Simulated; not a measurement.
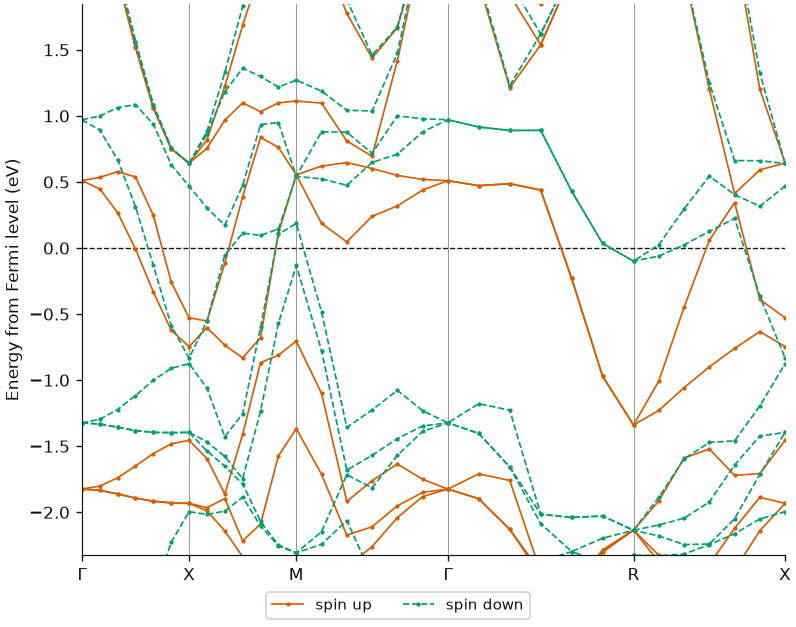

Band structure of CsCl-type TiCo, space group Pm-3m, 2 atoms in the cell (cubic a = 2.986 Å). Method: PBEsol, all-electron LAPW, collinear spin, ferromagnetic start, no spin-orbit coupling, 9×9×9 k mesh, Fermi-Dirac smearing of 0.05 eV. Energies are counted from the Fermi level. The path has few k points, so lines between them are rough.

A metal: bands cross the Fermi level along this path. At Γ the nearest levels lie 1.32 eV below and 0.51 eV above the Fermi level.

The run ends ferromagnetic, with 0.73 μB a cell. The magnetic state is the one that this start led to; another may lie lower. The cell is at −8 GPa in this functional. The cell comes from a database of computed structures, and whether it is the stable form of this composition wasn't checked. Bands are joined in order of energy, so crossings between the computed points show as kinks or gaps.

Cost: the PBEsol band structure behind this (2 atoms in its input) took 13 s of wall time on 2 threads of Arm Neoverse V2, with a peak memory of 0.41 GiB. The host was shared, and the program was a development build.
